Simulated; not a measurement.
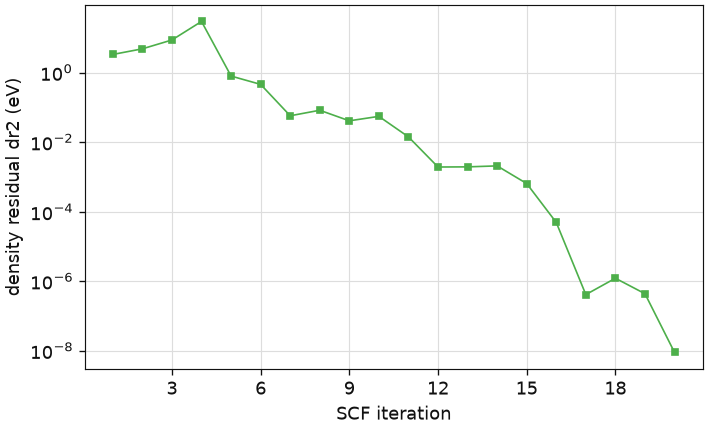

The plot shows the SCF iterations of a calculation: density residual dr2. dr2 is the charge part; the magnetisation has a residual of its own.

YNi₅ (P6/mmm, 6 atoms in the cell); the program, DFT, PBE, PAW, plane waves, scalar-relativistic; cutoff 420 eV, 6×6×6 k-mesh, Fermi–Dirac smearing of 0.1 eV, collinear spins.
Setting under test: parallel moments, free total moment.

Was self-consistency reached?

Answer. It converged, after 20 iterations. The residual falls unevenly and jumps up by a factor of two or more twice on the way down. The program keeps the magnetisation out of the quasi-Newton mixer until iteration 2 and then restarts the mixer with it.

The run behind this (6 atoms in its input) took 14 s on 2 threads of Arm Neoverse V2, with a peak memory of 0.52 GiB. The host was shared with other jobs. The program was a development build.
